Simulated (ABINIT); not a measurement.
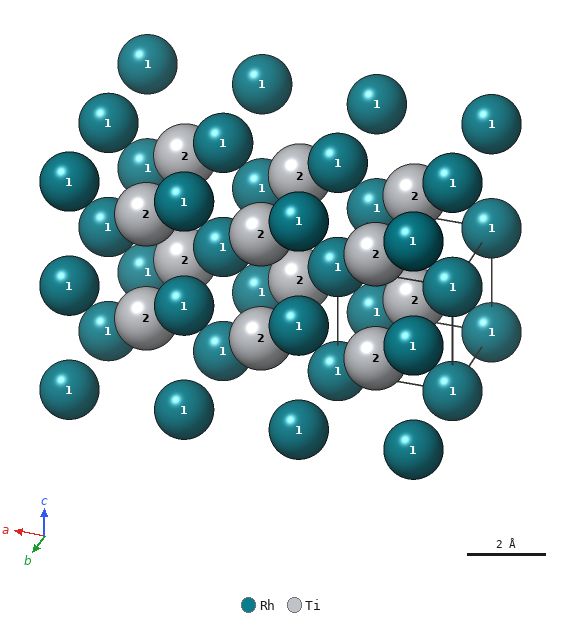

The structure (spheres-only view of the cell of the calculation, repeated 3 × 2 × 2, seen at an oblique angle; atoms are numbered from 1 in the order of the input).

Run report: TiRh, band-structure run (part 1 of 4)

The run: band-structure run of TiRh (2 atoms in the cell). Method and program: Kohn-Sham DFT of a periodic cell, PBEsol, PseudoDojo NC SR PBEsol v0.4.1 standard, no spin polarisation (ABINIT 10.8.3).

The structure derives from a Materials Project entry.

### What the program printed
```
.Version 10.8.3 of ABINIT
 DATASET    1 : space group Pm -3 m (#221); Bravais cP (primitive cubic)
================================================================================
 Values of the parameters that define the memory need for DATASET  1.
     intxc =       0    ionmov =       0      iscf =       7    lmnmax =       6
     lnmax =       6     mgfft =      36  mpssoang =       3    mqgrid =    3001
     natom =       2  nloc_mem =       1    nspden =       1   nspinor =       1
    nsppol =       1      nsym =      48    n1xccc =    2501    ntypat =       2
    occopt =       3   xclevel =       2
       mpw =        2867          nfft =       46656          nkpt =          35
================================================================================
================================================================================

 DATASET    2 : space group Pm -3 m (#221); Bravais cP (primitive cubic)
================================================================================
 Values of the parameters that define the memory need for DATASET  2.
     intxc =       0    ionmov =       0      iscf =      -2    lmnmax =       6
     lnmax =       6     mgfft =      36  mpssoang =       3    mqgrid =    3001
     natom =       2  nloc_mem =       1    nspden =       1   nspinor =       1
    nsppol =       1      nsym =      48    n1xccc =    2501    ntypat =       2
    occopt =       3   xclevel =       2
       mpw =        2871          nfft =       46656          nkpt =          39
================================================================================
================================================================================

--------------------------------------------------------------------------------
------------- Echo of variables that govern the present computation ------------
--------------------------------------------------------------------------------
 -outvars: echo values of preprocessed input variables --------
            acell      1.8897261259E+00  1.8897261259E+00  1.8897261259E+00 Bohr
              amu      1.02905500E+02  4.78800000E+01
             ecut      4.40000000E+01 Hartree
           enunit           1
           getden1          0
           getden2          1
             iscf1          7
             iscf2         -2
              ixc     -116133
           jdtset        1    2
           kptopt1          1
           kptopt2         -5
         kptrlatt        9    0    0      0    9    0      0    0    9
          kptrlen1     5.29819075E+01
          kptrlen2     3.00000000E+01
            natom           2
            nband1         19
            nband2         25
           nbdbuf1          0
           nbdbuf2          4
           ndtset           2
           ndivsm1          0
           ndivsm2          6
            ngfft          36      36      36
             nkpt1         35
             nkpt2         39
            nstep         100
             nsym          48
           ntypat           2
           occopt           3
        prtebands           0
           prteig1          0
           prteig2          1
            prtwf           0
            rprim      3.1152020000E+00  0.0000000000E+00  0.0000000000E+00
                       0.0000000000E+00  3.1152020000E+00  0.0000000000E+00
                       0.0000000000E+00  0.0000000000E+00  3.1152020000E+00
           shiftk1     0.00000000E+00  0.00000000E+00  0.00000000E+00
           shiftk2     5.00000000E-01  5.00000000E-01  5.00000000E-01
          spgroup         221
           tolvrs1     1.00000000E-10
           tolvrs2     0.00000000E+00
           tolwfr1     0.00000000E+00
           tolwfr2     1.00000000E-11
           tsmear      1.83746611E-03 Hartree
            typat      1  2
           xangst      0.0000000000E+00  0.0000000000E+00  0.0000000000E+00
                       1.5576010000E+00  1.5576010000E+00  1.5576010000E+00
            xcart      0.0000000000E+00  0.0000000000E+00  0.0000000000E+00
                       2.9434393034E+00  2.9434393034E+00  2.9434393034E+00
             xred      0.0000000000E+00  0.0000000000E+00  0.0000000000E+00
                       5.0000000000E-01  5.0000000000E-01  5.0000000000E-01
            znucl       45.00000   22.00000

================================================================================

 chkinp: Checking input parameters for consistency, jdtset=   1.

 chkinp: Checking input parameters for consistency, jdtset=   2.

================================================================================
== DATASET  1 ==================================================================

--- !DatasetInfo
iteration_state: {dtset: 1, }
dimensions: {natom: 2, nkpt: 35, mband: 19, nsppol: 1, nspinor: 1, nspden: 1, mpw: 2867, }
cutoff_energies: {ecut:  44.0, pawecutdg:  -1.0, }
electrons: {nelect:   2.90000000E+01, charge:   0.00000000E+00, occopt:   3.00000000E+00, tsmear:   1.83746611E-03, }
meta: {optdriver: 0, ionmov: 0, optcell: 0, iscf: 7, paral_kgb: 0, }
...

 Real(R)+Recip(G) space primitive vectors, cartesian coordinates (Bohr,Bohr^-1):
 R(1)=  5.8868786  0.0000000  0.0000000  G(1)=  0.1698693  0.0000000  0.0000000
 R(2)=  0.0000000  5.8868786  0.0000000  G(2)=  0.0000000  0.1698693  0.0000000
 R(3)=  0.0000000  0.0000000  5.8868786  G(3)=  0.0000000  0.0000000  0.1698693
 Unit cell volume ucvol=  2.0401178E+02 bohr^3
 Angles (23,13,12)=  9.00000000E+01  9.00000000E+01  9.00000000E+01 degrees

 getcut: wavevector=  0.0000  0.0000  0.0000  ngfft=  36  36  36
         ecut(hartree)=     44.000   => boxcut(ratio)=   2.04798

--- Pseudopotential description ------------------------------------------------
- pspini: atom type   1  psp file is ./Rh.upf
12 -116133 2 -1 1568                          pspcod,pspxc,lmax,lloc,mmax
     nproj     2     2     2

- pspini: atom type   2  psp file is ./Ti.upf
12 -116133 2 -1 1586                          pspcod,pspxc,lmax,lloc,mmax
     nproj     2     2     2

   1.05215541E+03                                ecore*ucvol(ha*bohr**3)
--------------------------------------------------------------------------------

================================================================================

--- !BeginCycle
iteration_state: {dtset: 1, }
solver: {iscf: 7, nstep: 100, nline: 4, wfoptalg: 0, }
tolerances: {tolvrs: 1.00E-10, }
...

     iter   Etot(hartree)      deltaE(h)  residm     vres2
 ETOT  1  -176.22143824649    -1.762E+02 2.674E-01 8.785E+02
 ETOT  2  -175.17376308331     1.048E+00 3.149E-02 7.006E+03
 ETOT  3  -176.52440977350    -1.351E+00 2.352E-02 1.763E+02
 ETOT  4  -176.56736351857    -4.295E-02 1.964E-02 7.970E+00
 ETOT  5  -176.56785224551    -4.887E-04 8.249E-03 6.475E+00
 ETOT  6  -176.56915831312    -1.306E-03 2.026E-02 1.653E-01
 ETOT  7  -176.56919433038    -3.602E-05 3.545E-03 2.736E-04
 ETOT  8  -176.56919470755    -3.772E-07 4.949E-03 3.661E-04
 ETOT  9  -176.56919484103    -1.335E-07 1.115E-03 8.313E-05
 ETOT 10  -176.56919487201    -3.097E-08 1.258E-03 2.594E-05
 ETOT 11  -176.56919488258    -1.058E-08 1.226E-03 1.111E-08
 ETOT 12  -176.56919488406    -1.482E-09 1.349E-03 1.384E-08
 ETOT 13  -176.56919488450    -4.378E-10 1.162E-03 1.070E-08
 ETOT 14  -176.56919488462    -1.195E-10 1.232E-03 9.930E-09
 ETOT 15  -176.56919488467    -4.508E-11 9.426E-04 6.114E-10
 ETOT 16  -176.56919488468    -1.091E-11 9.632E-04 6.983E-11

 At SCF step   16       vres2   =  6.98E-11 < tolvrs=  1.00E-10 =>converged.

 Cartesian components of stress tensor (hartree/bohr^3)
  sigma(1 1)=  2.69495234E-04  sigma(3 2)=  0.00000000E+00
  sigma(2 2)=  2.69495234E-04  sigma(3 1)=  0.00000000E+00
  sigma(3 3)=  2.69495234E-04  sigma(2 1)=  0.00000000E+00

--- !ResultsGS
iteration_state: {dtset: 1, }
comment   : Summary of ground state results
lattice_vectors:
- [  5.8868786,   0.0000000,   0.0000000, ]
- [  0.0000000,   5.8868786,   0.0000000, ]
- [  0.0000000,   0.0000000,   5.8868786, ]
lattice_lengths: [   5.88688,    5.88688,    5.88688, ]
lattice_angles: [ 90.000,  90.000,  90.000, ] # degrees, (23, 13, 12)
lattice_volume:   2.0401178E+02
convergence: {deltae: -1.091E-11, res2:  6.983E-11, residm:  9.632E-04, diffor: null, }
etotal    :  -1.76569195E+02
entropy   :   0.00000000E+00
fermie    :   4.96847392E-01
cartesian_stress_tensor: # hartree/bohr^3
- [  2.69495234E-04,   0.00000000E+00,   0.00000000E+00, ]
- [  0.00000000E+00,   2.69495234E-04,   0.00000000E+00, ]
- [  0.00000000E+00,   0.00000000E+00,   2.69495234E-04, ]
pressure_GPa:  -7.9288E+00
xred      :
- [  0.0000E+00,   0.0000E+00,   0.0000E+00, Rh]
- [  5.0000E-01,   5.0000E-01,   5.0000E-01, Ti]
cartesian_forces: # hartree/bohr
- [ -0.00000000E+00,  -0.00000000E+00,  -0.00000000E+00, ]
- [ -0.00000000E+00,  -0.00000000E+00,  -0.00000000E+00, ]
force_length_stats: {min:   0.00000000E+00, max:   0.00000000E+00, mean:   0.00000000E+00, }
...

 Integrated electronic density in atomic spheres:
 ------------------------------------------------
 Atom  Sphere_radius  Integrated_density
    1        2.00000         14.10378414
    2        2.00000          9.46302526
================================================================================

 ----iterations are completed or convergence reached----

 Mean square residual over all n,k,spin=   21.789E-07; max=  96.316E-05
 reduced coordinates (array xred) for    2 atoms
       0.000000000000      0.000000000000      0.000000000000
       0.500000000000      0.500000000000      0.500000000000
 rms dE/dt=  0.0000E+00; max dE/dt=  0.0000E+00; dE/dt below (all hartree)
    1       0.000000000000      0.000000000000      0.000000000000
    2       0.000000000000      0.000000000000      0.000000000000

 cartesian coordinates (angstrom) at end:
    1      0.00000000000000     0.00000000000000     0.00000000000000
    2      1.55760100000000     1.55760100000000     1.55760100000000

 cartesian forces (hartree/bohr) at end:
    1     -0.00000000000000    -0.00000000000000    -0.00000000000000
    2     -0.00000000000000    -0.00000000000000    -0.00000000000000
 frms,max,avg= 0.0000000E+00 0.0000000E+00   0.000E+00  0.000E+00  0.000E+00 h/b

 cartesian forces (eV/Angstrom) at end:
    1     -0.00000000000000    -0.00000000000000    -0.00000000000000
    2     -0.00000000000000    -0.00000000000000    -0.00000000000000
 frms,max,avg= 0.0000000E+00 0.0000000E+00   0.000E+00  0.000E+00  0.000E+00 e/A
 length scales=  1.889726125908  1.889726125908  1.889726125908 bohr
              =  1.000000000000  1.000000000000  1.000000000000 angstroms
 Fermi (or HOMO) energy (eV) =  13.51991   Average Vxc (eV)= -13.18484
 Eigenvalues (   eV  ) for nkpt=  35  k points:
 kpt#   1, nband= 19, wtk=  0.00137, kpt=  0.0000  0.0000  0.0000 (reduced coord)
 -65.33373  -43.85182  -33.21709  -33.21709  -33.21709  -20.10233  -20.10233  -20.10233
   5.97343    8.34684    8.34684   11.16619   11.16619   11.16619   14.27312   14.27312
  15.94596   15.94596   15.94596
 prteigrs : prtvol=0 or 1, do not print more k-points.

--- !EnergyTerms
iteration_state     : {dtset: 1, }
comment             : Components of total free energy in Hartree
kinetic             :  6.20215258163157E+01
hartree             :  3.26202184211734E+01
xc                  : -2.74422234055912E+01
Ewald energy        : -1.32136212437633E+02
psp_core            :  5.15732681281409E+00
local_psp           : -1.24295931699826E+02
non_local_psp       :  7.50717020311786E+00
internal            : -1.76568126289629E+02
'-kT*entropy'       : -1.06859504957658E-03
total_energy        : -1.76569194884678E+02
total_energy_eV     : -4.80469256114887E+03
band_energy         : -1.48767833160665E+01
...

 Cartesian components of stress tensor (hartree/bohr^3)
  sigma(1 1)=  2.69495234E-04  sigma(3 2)=  0.00000000E+00
  sigma(2 2)=  2.69495234E-04  sigma(3 1)=  0.00000000E+00
  sigma(3 3)=  2.69495234E-04  sigma(2 1)=  0.00000000E+00

-Cartesian components of stress tensor (GPa)         [Pressure= -7.9288E+00 GPa]
- sigma(1 1)=  7.92882352E+00  sigma(3 2)=  0.00000000E+00
- sigma(2 2)=  7.92882352E+00  sigma(3 1)=  0.00000000E+00
- sigma(3 3)=  7.92882352E+00  sigma(2 1)=  0.00000000E+00

================================================================================
== DATASET  2 ==================================================================

--- !DatasetInfo
iteration_state: {dtset: 2, }
dimensions: {natom: 2, nkpt: 39, mband: 25, nsppol: 1, nspinor: 1, nspden: 1, mpw: 2871, }
cutoff_energies: {ecut:  44.0, pawecutdg:  -1.0, }
electrons: {nelect:   2.90000000E+01, charge:   0.00000000E+00, occopt:   3.00000000E+00, tsmear:   1.83746611E-03, }
meta: {optdriver: 0, ionmov: 0, optcell: 0, iscf: -2, paral_kgb: 0, }
...

 mkfilename : getden/=0, take file _DEN from output of DATASET   1.

 Real(R)+Recip(G) space primitive vectors, cartesian coordinates (Bohr,Bohr^-1):
 R(1)=  5.8868786  0.0000000  0.0000000  G(1)=  0.1698693  0.0000000  0.0000000
 R(2)=  0.0000000  5.8868786  0.0000000  G(2)=  0.0000000  0.1698693  0.0000000
 R(3)=  0.0000000  0.0000000  5.8868786  G(3)=  0.0000000  0.0000000  0.1698693
 Unit cell volume ucvol=  2.0401178E+02 bohr^3
 Angles (23,13,12)=  9.00000000E+01  9.00000000E+01  9.00000000E+01 degrees

 getcut: wavevector=  0.0000  0.0000  0.0000  ngfft=  36  36  36
         ecut(hartree)=     44.000   => boxcut(ratio)=   2.04798
--------------------------------------------------------------------------------
```

Run time: the PBEsol band structure behind this (2 atoms in its input) needed 2.1 min of wall time on one thread of Arm Neoverse V1. The command was `abinit run.abi > log 2>&1`. The host was shared with other jobs.
